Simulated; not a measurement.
# Li2FeS2 (Immm): notebook

Runs on Li2FeS2. Level: PBE. Tasks: single point.

Everything below comes from runs of the program. Logs are shortened: lines on timing, memory, paths and dates and some standing lists are left out, and cuts for length are marked.

### 1 The structure

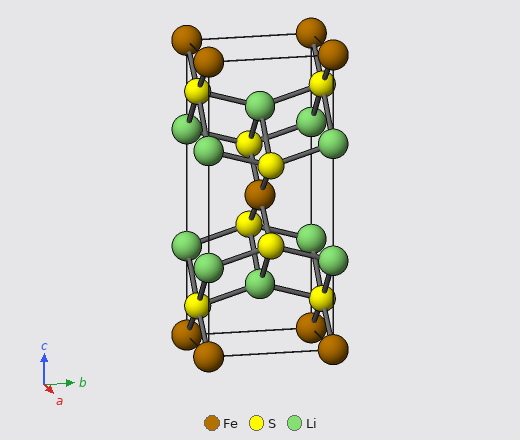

The structure, seen slightly off an axis (iron orange, sulfur yellow, lithium green).

The cell comes from a database or a generator and needn't be the stable form of this composition.

### 2 Single point, PBE, collinear spin, ferromagnetic start

Contents of input.yaml:

```yaml
crystal:
  lattice:
    - [-1.694771, 2.329354, 5.518847]
    - [1.694771, -2.329354, 5.518847]
    - [1.694771, 2.329354, -5.518847]
  atoms:
    - { symbol: Fe, position: [0.0, 0.0, 0.0], spin: 1.5 }
    - { symbol: S, position: [0.136185, 0.636185, 0.5] }
    - { symbol: S, position: [0.863815, 0.363815, 0.5] }
    - { symbol: Li, position: [0.301589, 0.301589, 0.0] }
    - { symbol: Li, position: [0.698411, 0.698411, 0.0] }
hamiltonian:
  xc: pbe
  pseudopotentials: { kind: paw }
magnetization:
  spin_polarized: true
  initial_magnetization: 1.5
  spin_locking: { lock_magnetization: hard }
kpoints:
  mp_grid: { grid: [8, 8, 8] }
scf:
  occupations: { method: fermi_dirac, width: 0.05 }
  lower_state_search: "off"
output:
  forces: true
  stress: true
  eigenvalues: true
```

Potentials or basis: built-in PAW.

Launch:

```bash
$ dft run input.yaml --threads 2 --pin off --max-ram 5632MiB --backend cpu --events-out ev --progress --plain --runs-dir out
```

What it wrote:

```text
Warning: output.stress: scf.convergence.dr2_threshold = 1e-7 eV (the SCF's general default) is looser than the 5e-10 eV advised for a printed stress (1e-10 eV for each atom of the cell: 5). What an SCF threshold leaves in a stress goes as its square root, and in the free energy as the threshold itself, and one threshold admits the most on a small cell: of the crystals measured, under no hybrid functional and no lock of the moments, on runs that ended without the residual-converged pass, on stresses that held no estimate of that error, the worst erred by over 100 MPa in a component at 1e-7 eV an atom and by under 5 at 1e-10. Set scf.convergence.dr2_threshold to 5e-10 eV or tighter. The threshold is an SCF's pass mark: one that does not reach it within its budget of iterations ends unconverged, or closes short of it on a stop that the run arms, and scf.convergence.dr2_threshold's page says what that costs each kind of run
Warning: RAYON_NUM_THREADS=2 ignored (pool sized by the plan → 2); use --threads N
basis.fft_grid_basis auto: the FFT boxes are laid along the combinations [[1, 0, 1], [0, 1, 1], [0, 0, 1]] of the cell's own vectors, 4.659, 3.390 and 6.225 Å long. The dense box has 32×24×45 points. Along the cell's own vectors, as sized, it would have 45×45×45, 2.64 times as many. Of the 8 symmetry operations that the crystal satisfies within crystal.symmetry.tolerance (time reversal apart; of a slab, those that keep its plane) the dense box along the cell's own vectors carries 8, and the one as laid loses 6 of those. basis.fft_grid_basis: typed keeps the cell's own vectors: state it where this run's energies or levels are differenced outside the engine with another run's, or held beside a run that keeps those vectors.
Engine: dft, aarch64-unknown-linux-gnu
Pseudopotentials: kind: paw
Pseudopotential: Fe, paw, valence charge 16, recommended cutoff 420 eV (normal), Fe.paw
Pseudopotential: S, paw, valence charge 6, recommended cutoff 420 eV (normal), S.paw
Pseudopotential: Li, paw, valence charge 3, recommended cutoff 420 eV (normal), Li.paw
Functional definition: PBE
  parameter kappa = 0.804
  parameter beta = 0.06672455060314922
  exchange = pbe_x(kappa = kappa, mu = beta*pi^2/3)
  correlation = pbe_c(beta = beta)
Crystal: 5 atoms, lattice volume = 87.147 Å³
Basis set: ecut = 420 eV, 1701 PW (Γ), FFT grids on a1+a3, a2+a3, a3, exchange–correlation on 64×48×90 points (8 copies of the dense FFT grid, shifted against one another)
Bands: 23, of which v1, the nominal top of the filled ones, is band 17 counted from 1 (16 counted from 0)
Symmetry: 8 space group operations
Space group: Immm (ITA 71), of the structure as read, at distance tolerance 4.4e-5 Å
Magnetic group: BNS 71.533 (UNI 631), of the structure as read, at distance tolerance 4.4e-5 Å
k-points: 95 of 512
Non-local potential: Fe, projectors of the file, l = 0: 3, l = 1: 2, l = 2: 3, l = 3: 1
Non-local potential: S, projectors of the file, l = 0: 2, l = 1: 2, l = 2: 2
Non-local potential: Li, projectors of the file, l = 0: 3, l = 1: 2, l = 2: 1
PAW form: soft (Blöchl's): semilocal exchange-correlation on the pseudo side does not see the compensation charge
PAW one-centre angular grid: Fe, 590 points (default); XC on 64 Gauss nodes
PAW one-centre angular grid: S, 110 points (default); XC on 64 Gauss nodes
PAW one-centre angular grid: Li, 110 points (default); XC on 64 Gauss nodes
Initial density: superposition of atomic densities (chi_scale 0.1, normalization cell, long waves kept (reshape's long-wave potential 0.02 eV rms))
Starting moments: Σ|m| = 1.5 μB on 1 of 5 sites
Initial wavefunctions: pseudopotential atomic-orbital guess
Functional: x = pbe(κ = 0.804, μ = 0.2195149727645171), c = pbe(β = 0.06672455060314922)
SCF iter   1: F=—  HF=-6701.472913 eV  |F-HF|=—  |Δ(HF+E_count)|=         —  Δρ=1.48e-1 (↑9.22e-2 ↓1.48e-1)  dr2=5.56e1  dr2_m=6.67e-1  M=1.500 μB ∫|m|=1.504 μB  β_m=0.30  ethr=3.10e-3  ⟨swp⟩=6.1  Hψ=19957  notcnv=0
preconditioner: auto → Kerker (q_TF=auto, 2.332 Å⁻¹)  [metal: Δε(μ)=0.006 eV  Ē_g=7.986 eV  σ=0.050 eV  W_gap=0.03  n_scr=20 (ndim 8)  ℏωp=18.7 eV  f_vac=0.000  D(μ)=3.64/eV (n_scr^D=34)]
spin=Collinear: Kerker preconditioning applied to the charge; magnetization (m = ρ↑ − ρ↓) channel mixes plain (no charge-response kernel on spin).
SCF iter   2: F=—  HF=-6699.773859 eV  |F-HF|=—  |Δ(HF+E_count)|=    1.70e0  Δρ=9.24e-2 (↑7.99e-2 ↓9.24e-2)  dr2=2.08e1  dr2_m=1.45e-1  M=1.500 μB ∫|m|=1.737 μB  β_m=0.24  ethr=3.10e-3  ⟨swp⟩=4.0  Hψ=12337  notcnv=0  defer=165
SCF iter   3: F=—  HF=-6697.480533 eV  |F-HF|=—  |Δ(HF+E_count)|=    2.29e0  Δρ=2.63e-2 (↑2.21e-2 ↓2.63e-2)  dr2=8.86e-1  dr2_m=1.07e-1  M=1.500 μB ∫|m|=1.642 μB  β_m=0.62  ethr=3.10e-3  ⟨swp⟩=3.1  Hψ=11079  notcnv=0  defer=32
SCF iter   4: F=—  HF=-6697.428714 eV  |F-HF|=—  |Δ(HF+E_count)|=   5.18e-2  Δρ=1.66e-2 (↑7.19e-3 ↓1.66e-2)  dr2=2.30e-1  dr2_m=5.96e-2  M=1.500 μB ∫|m|=1.732 μB  β_m=0.76  ethr=2.61e-3  ⟨swp⟩=2.6  Hψ=9182  notcnv=0  defer=135
SCF iter   5: F=—  HF=-6697.509418 eV  |F-HF|=—  |Δ(HF+E_count)|=   8.07e-2  Δρ=1.03e-2 (↑8.22e-3 ↓1.03e-2)  dr2=2.12e-1  dr2_m=1.31e-2  M=1.500 μB ∫|m|=1.766 μB  β_m=0.82  ethr=6.77e-4  ⟨swp⟩=2.4  Hψ=6612  notcnv=0  defer=137
SCF iter   6: F=—  HF=-6697.517075 eV  |F-HF|=—  |Δ(HF+E_count)|=   7.66e-3  Δρ=3.48e-3 (↑2.49e-3 ↓3.48e-3)  dr2=3.58e-2  dr2_m=9.47e-4  M=1.500 μB ∫|m|=1.779 μB  β_m=0.84  ethr=6.23e-4  ⟨swp⟩=2.1  Hψ=6678  notcnv=0  defer=131
SCF iter   7: F=—  HF=-6697.517267 eV  |F-HF|=—  |Δ(HF+E_count)|=   1.91e-4  Δρ=1.45e-3 (↑1.45e-3 ↓1.10e-3)  dr2=8.14e-3  dr2_m=5.90e-4  M=1.500 μB ∫|m|=1.780 μB  β_m=0.92  ethr=1.05e-4  ⟨swp⟩=2.0  Hψ=5856  notcnv=0  defer=132
SCF iter   8: F=—  HF=-6697.520203 eV  |F-HF|=—  |Δ(HF+E_count)|=   2.94e-3  Δρ=1.68e-3 (↑1.07e-3 ↓1.68e-3)  dr2=5.60e-3  dr2_m=5.06e-4  M=1.500 μB ∫|m|=1.779 μB  β_m=0.96  ethr=2.39e-5  ⟨swp⟩=2.0  Hψ=6348  notcnv=0  defer=132
SCF iter   9: F=—  HF=-6697.522171 eV  |F-HF|=—  |Δ(HF+E_count)|=   1.97e-3  Δρ=1.23e-3 (↑1.13e-3 ↓1.23e-3)  dr2=4.37e-4  dr2_m=1.03e-3  M=1.500 μB ∫|m|=1.784 μB  β_m=0.98  ethr=1.65e-5  ⟨swp⟩=2.4  Hψ=7183  notcnv=0  defer=134
SCF iter  10: F=—  HF=-6697.525575 eV  |F-HF|=—  |Δ(HF+E_count)|=   3.40e-3  Δρ=1.54e-3 (↑1.21e-3 ↓1.54e-3)  dr2=2.70e-4  dr2_m=1.46e-3  M=1.500 μB ∫|m|=1.795 μB  β_m=0.98  ethr=1.28e-6  ⟨swp⟩=2.0  Hψ=8499  notcnv=0  defer=134
SCF iter  11: F=—  HF=-6697.528040 eV  |F-HF|=—  |Δ(HF+E_count)|=   2.46e-3  Δρ=1.48e-3 (↑1.48e-3 ↓1.32e-3)  dr2=2.26e-4  dr2_m=1.55e-3  M=1.500 μB ∫|m|=1.801 μB  β_m=0.99  ethr=7.95e-7  ⟨swp⟩=2.0  Hψ=7723  notcnv=0  defer=133
SCF iter  12: F=—  HF=-6697.529947 eV  |F-HF|=—  |Δ(HF+E_count)|=   1.91e-3  Δρ=1.33e-3 (↑1.20e-3 ↓1.33e-3)  dr2=2.52e-4  dr2_m=1.20e-3  M=1.500 μB ∫|m|=1.804 μB  β_m=0.09  ethr=6.65e-7  ⟨swp⟩=2.0  Hψ=7317  notcnv=0  defer=133
SCF iter  13: F=—  HF=-6697.531374 eV  |F-HF|=—  |Δ(HF+E_count)|=   1.43e-3  Δρ=1.55e-3 (↑8.27e-4 ↓1.55e-3)  dr2=5.76e-4  dr2_m=1.04e-3  M=1.500 μB ∫|m|=1.802 μB  β_m=0.08  ethr=6.65e-7  ⟨swp⟩=2.0  Hψ=7477  notcnv=0  defer=133
SCF iter  14: F=—  HF=-6697.533059 eV  |F-HF|=—  |Δ(HF+E_count)|=   1.68e-3  Δρ=9.27e-4 (↑8.82e-4 ↓9.27e-4)  dr2=7.15e-4  dr2_m=2.87e-4  M=1.500 μB ∫|m|=1.809 μB  β_m=0.80  ethr=6.65e-7  ⟨swp⟩=2.0  Hψ=7613  notcnv=0  defer=133
SCF iter  15: F=—  HF=-6697.533404 eV  |F-HF|=—  |Δ(HF+E_count)|=   3.45e-4  Δρ=4.90e-4 (↑4.69e-4 ↓4.90e-4)  dr2=2.15e-4  dr2_m=1.06e-4  M=1.500 μB ∫|m|=1.810 μB  β_m=0.90  ethr=6.65e-7  ⟨swp⟩=2.1  Hψ=6954  notcnv=0  defer=134
SCF iter  16: F=—  HF=-6697.533593 eV  |F-HF|=—  |Δ(HF+E_count)|=   1.88e-4  Δρ=4.64e-4 (↑4.64e-4 ↓3.60e-4)  dr2=4.20e-4  dr2_m=2.79e-5  M=1.500 μB ∫|m|=1.811 μB  β_m=0.75  ethr=6.31e-7  ⟨swp⟩=2.0  Hψ=7532  notcnv=0  defer=134
SCF iter  17: F=—  HF=-6697.532915 eV  |F-HF|=—  |Δ(HF+E_count)|=   6.78e-4  Δρ=7.31e-4 (↑5.65e-4 ↓7.31e-4)  dr2=9.00e-5  dr2_m=3.09e-4  M=1.500 μB ∫|m|=1.814 μB  β_m=0.69  ethr=6.31e-7  ⟨swp⟩=2.0  Hψ=7567  notcnv=0  defer=134
SCF iter  18: F=—  HF=-6697.533566 eV  |F-HF|=—  |Δ(HF+E_count)|=   6.52e-4  Δρ=1.62e-4 (↑1.10e-4 ↓1.62e-4)  dr2=2.12e-5  dr2_m=2.67e-6  M=1.500 μB ∫|m|=1.812 μB  β_m=0.76  ethr=2.65e-7  ⟨swp⟩=2.0  Hψ=8158  notcnv=0  defer=135
SCF iter  19: F=—  HF=-6697.533557 eV  |F-HF|=—  |Δ(HF+E_count)|=   9.30e-6  Δρ=1.76e-4 (↑1.76e-4 ↓4.78e-5)  dr2=1.12e-5  dr2_m=8.87e-6  M=1.500 μB ∫|m|=1.812 μB  β_m=0.88  ethr=6.24e-8  ⟨swp⟩=2.0  Hψ=7719  notcnv=0  defer=136
SCF iter  20: F=—  HF=-6697.533570 eV  |F-HF|=—  |Δ(HF+E_count)|=   1.29e-5  Δρ=3.58e-5 (↑2.36e-5 ↓3.58e-5)  dr2=1.17e-6  dr2_m=5.30e-7  M=1.500 μB ∫|m|=1.812 μB  β_m=0.94  ethr=3.31e-8  ⟨swp⟩=2.0  Hψ=7309  notcnv=0  defer=137
SCF iter  21: F=—  HF=-6697.533571 eV  |F-HF|=—  |Δ(HF+E_count)|=   1.13e-6  Δρ=2.35e-5 (↑2.35e-5 ↓1.16e-5)  dr2=2.83e-7  dr2_m=2.06e-7  M=1.500 μB ∫|m|=1.812 μB  β_m=0.97  ethr=3.44e-9  ⟨swp⟩=2.2  Hψ=6002  notcnv=0  defer=137
iter 22 did not close the SCF: its close was put off for a magnetic moment that had not settled (scf_convergence_deferred on its scf_iter line)
SCF iter  22: F=-6697.533572 eV  HF=-6697.533572 eV  |F-HF|=2.76e-8  |Δ(HF+E_count)|=   3.86e-7  Δρ=7.70e-6 (↑7.70e-6 ↓4.94e-6)  dr2=5.76e-8  dr2_m=1.36e-8  M=1.500 μB ∫|m|=1.812 μB  β_m=0.98  ethr=2.94e-10  ⟨swp⟩=6.1  Hψ=19600  notcnv=0
iter 23 met the thresholds in force, and the SCF goes on: an eigenvalue changes by 0.58 meV, over its tolerance of 0.50 meV (output.eigenvalues, Limitations)
SCF iter  23: F=-6697.533572 eV  HF=-6697.533572 eV  |F-HF|=3.79e-9  |Δ(HF+E_count)|=   2.39e-8  Δρ=3.43e-6 (↑3.43e-6 ↓1.14e-6)  dr2=1.01e-8  dr2_m=2.20e-9  M=1.500 μB ∫|m|=1.812 μB  β_m=0.89  ethr=1.69e-10  ⟨swp⟩=1.6  Hψ=12975  notcnv=0
SCF iter  24: F=-6697.533572 eV  HF=-6697.533572 eV  |F-HF|=1.64e-11  |Δ(HF+E_count)|=   3.44e-9  Δρ=4.91e-7 (↑3.73e-7 ↓4.91e-7)  dr2=9.20e-10  dr2_m=1.05e-11  M=1.500 μB ∫|m|=1.812 μB  ethr=2.98e-11  ⟨swp⟩=1.8  Hψ=12393  notcnv=0
SCF 1 converged in 24 iterations: F = -6697.533572 eV  dr2 = 9.20e-10
SCF converged after 24 iterations
Stability checked in part: among states of this total moment the steps that led to this state did not find it unstable. No probe was made; neither looks for a lower state of another moment (fixed_total_moment; see scf.lower_state_search)
an eigenvalue changed by more than its tolerance at an iteration that met the thresholds in force, so the SCF went on 1 time: the last check found none over its tolerance
Magnetization: 1.5000 μB (17.7500 up, 16.2500 down)
Absolute magnetization: 1.8274 μB (∫|ρ↑−ρ↓|, with the PAW one-centre terms)
Spin contamination: 0.2361 ħ² per cell (⟨S²⟩ above its minimum at these occupations)
Per-site moments (μB) at R_I (Å): [(1.4139222849158606, 0.9344526168452687), (-0.009664541668475968, 0.9344526168452688), (-0.009664541668475987, 0.9344526168452687), (0.004630640957926738, 1.001757556296379), (0.004630640957926632, 1.0017575562963792)]
Free energy (F): -6697.533572 eV
Harris-Foulkes:  -6697.533572 eV  (|F-HF|=1.64e-11)
Internal energy: -6697.504157 eV  (E = F + TS)
E sigma→0 (E₀):  -6697.518864 eV
Entropy (-TS):   -0.029414 eV (-5.883 meV/atom)
Fermi energy:    5.642725 (↑ 5.207071, ↓ 6.078379) eV
--- Per-component energies (eV) ---
  E_band       = -581.270302
  E_kinetic    = 609.690909
  E_local      = -4343.350890  (includes V_loc(G=0)·N_el)
  E_nonlocal   = 212.887722
  E_hartree    = 1815.594224
  E_xc         = -333.660549
  E_vxc        = -354.371598  (∫ρ·V_xc dr)
  E_paw        = -2611.028129  (= ΣΔE_a)
  E_vpaw       = -337.313622  (= ΣTr[D̂ρ^β])
  E_aug_tail   = 0.000749  (compensation charges beyond the density's cutoff)
  E_ewald      = -2047.638193
  E_smearing   = -0.029414  (= −TS)
  E_closure    = 0.000000  (closes the sum)
  Σ components = -6697.533572   (vs F -6697.533572, Δ=0.00e0)
--- Forces (eV/Å), atoms counted from 1 ---
  atom   1  Fe     0.00000000     0.00000000     0.00000000
  atom   2  S      0.00000000     0.00000000    -0.07076309
  atom   3  S      0.00000000     0.00000000     0.07076309
  atom   4  Li     0.00000000     0.00000000     0.05529285
  atom   5  Li     0.00000000     0.00000000    -0.05529285
  max |Σ_I F_I| component: 6.94e-18 eV/Å
--- Stress (GPa, compression-positive) ---
        0.728154       0.000000       0.000000
        0.000000       0.212129       0.000000
        0.000000       0.000000       0.029262
  P = ⅓ Tr σ = 0.3232 GPa (3.232 kbar)
--- Band table (eV; the first three rows and the last of 190) ---
  k-point 0 ↑: bands = ["-81.7346", "-47.9652", "-47.8351", "-47.6555", "-40.3999", "-40.3880", "-8.1788", "-6.7869", "-0.1708", "1.4471", "1.6759", "2.4728", "3.8673", "4.1558", "4.2996", "4.3819", "4.5523", "4.6752", "7.0031", "8.3308", "9.6975", "11.5035", "11.9759"]
  k-point 1 ↑: bands = ["-81.7345", "-47.9667", "-47.8351", "-47.6553", "-40.3988", "-40.3886", "-8.0480", "-6.7719", "0.0060", "1.5184", "1.6315", "2.2348", "3.1308", "3.9980", "4.0193", "4.5829", "4.6833", "4.8802", "6.8196", "8.7077", "10.1245", "11.4346", "12.2768"]
  k-point 2 ↑: bands = ["-81.7343", "-47.9701", "-47.8348", "-47.6549", "-40.3959", "-40.3900", "-7.7017", "-6.7358", "0.4771", "1.3570", "1.6301", "1.9256", "1.9681", "3.2969", "4.2927", "4.5408", "4.8617", "5.0714", "6.8855", "8.6452", "10.9144", "11.4862", "11.8933"]
  k-point 94 ↓: bands = ["-80.0543", "-46.4807", "-46.3561", "-45.6778", "-40.3958", "-40.3839", "-7.8504", "-7.2804", "0.9276", "1.4605", "2.3169", "2.9244", "2.9319", "3.6729", "4.6497", "5.0931", "6.4448", "7.0039", "8.3371", "9.1156", "10.0957", "10.1248", "11.9725"]
```

It took 28 s on 2 threads of Arm Neoverse V1, shared host; peak memory 0.56 GiB.

Results:

| Property | Result |
| --- | --- |
| Free energy | -6697.5336 eV |
| Pressure | 0.3 GPa |
| Largest force | 0.071 eV/Å |
| Net moment | 1.50 μB per cell |
| Absolute moment | 1.83 μB per cell |
| Site moments | Fe +1.41; S -0.01; Li +0.00 μB |

Forces on the atoms (eV/Å):
```
Fe   0.000  0.000  0.000
S    0.000  0.000 -0.071
S    0.000  0.000  0.071
Li   0.000  0.000  0.055
Li   0.000  0.000 -0.055
```

Caveat: the total moment is fixed, so each spin has its own Fermi level; a cell with one magnetic atom can't hold antiferromagnetic order, which such compounds often take; the thresholds are loose for stress.

### 3 Single point, PBE, collinear spin, ferromagnetic start

Edit input.yaml of step 2 so:

```diff
@@ -6,3 +6,3 @@
   atoms:
-    - { symbol: Fe, position: [0.0, 0.0, 0.0], spin: 1.5 }
+    - { symbol: Fe, position: [0.0, 0.0, 0.0], spin: 2.2 }
     - { symbol: S, position: [0.136185, 0.636185, 0.5] }
@@ -16,3 +16,3 @@
   spin_polarized: true
-  initial_magnetization: 1.5
+  initial_magnetization: 2.2
   spin_locking: { lock_magnetization: hard }
```

Potentials or basis: built-in PAW.

Launch:

```bash
$ dft run input.yaml --threads 2 --pin off --max-ram 5632MiB --backend cpu --events-out ev --progress --plain --runs-dir out
```

It took 20 s on 2 threads of Arm Neoverse V1, shared host; peak memory 0.56 GiB.

Results (log left out):

```yaml
Free_energy: -6697.7535 eV
Pressure: 1.5 GPa
Largest_force: 0.137 eV/Å
Net_moment: 2.20 μB per cell
Absolute_moment: 2.46 μB per cell
Site_moments: Fe +2.03; S -0.00; Li +0.01 μB
```

Forces in eV/Å, atoms in the order of the input:
```
Fe   0.000  0.000  0.000
S    0.000  0.000  0.137
S    0.000  0.000 -0.137
Li   0.000  0.000  0.053
Li   0.000  0.000 -0.053
```

Stress tensor (GPa, compression positive):
```
2.38 0.00 0.00
0.00 0.24 0.00
0.00 0.00 1.76
```

Caveat: the total moment is fixed, so each spin has its own Fermi level; a cell with one magnetic atom can't hold antiferromagnetic order, which such compounds often take; the thresholds are loose for stress.

### 4 Single point, PBE, collinear spin, ferromagnetic start

Edit input.yaml of step 3 so:

```diff
@@ -6,3 +6,3 @@
   atoms:
-    - { symbol: Fe, position: [0.0, 0.0, 0.0], spin: 2.2 }
+    - { symbol: Fe, position: [0.0, 0.0, 0.0], spin: 3.0 }
     - { symbol: S, position: [0.136185, 0.636185, 0.5] }
@@ -16,3 +16,3 @@
   spin_polarized: true
-  initial_magnetization: 2.2
+  initial_magnetization: 3.0
   spin_locking: { lock_magnetization: hard }
```

Launch:

```bash
$ dft run input.yaml --threads 2 --pin off --max-ram 5632MiB --backend cpu --events-out ev --progress --plain --runs-dir out
```

Run time: 20 s. Hardware: 2 threads of Arm Neoverse V1, shared host; peak memory 0.56 GiB.

Results (log left out):

```
Free energy     : -6697.6337 eV
Pressure        : 3.6 GPa
Largest force   : 0.844 eV/Å
Net moment      : 3.00 μB per cell
Absolute moment : 3.10 μB per cell
Site moments    : Fe +2.61; S +0.05; Li +0.01 μB
```

Forces in eV/Å, atoms in the order of the input:
```
Fe   0.000  0.000  0.000
S    0.000  0.000  0.844
S    0.000  0.000 -0.844
Li   0.000  0.000  0.032
Li   0.000  0.000 -0.032
```

Stress tensor (GPa, compression positive):
```
4.23 0.00 0.00
0.00 0.17 0.00
0.00 0.00 6.26
```

Caveat: the total moment is fixed, so each spin has its own Fermi level; a cell with one magnetic atom can't hold antiferromagnetic order, which such compounds often take; the thresholds are loose for stress.

### 5 Overview

```csv
fixed moment (μB),pressure (GPa),moment (μB),largest force (eV/Å)
1.5,0.3,1.50,0.07
2.2,1.5,2.20,0.14
3.0,3.6,3.00,0.84
```

Alike in all rows: task single point; level PBE; potentials or basis built-in PAW; spin collinear, ferromagnetic start; cell as given; k mesh 8 × 8 × 8; cutoff (eV) 420; smearing fermi-dirac 0.05 eV.

Caveats: the total moment is fixed, so each spin has its own Fermi level; a cell with one magnetic atom can't hold antiferromagnetic order, which such compounds often take; the thresholds are loose for stress.

Total energies depend on the potentials used, so only differences within one code and one set of settings carry meaning.
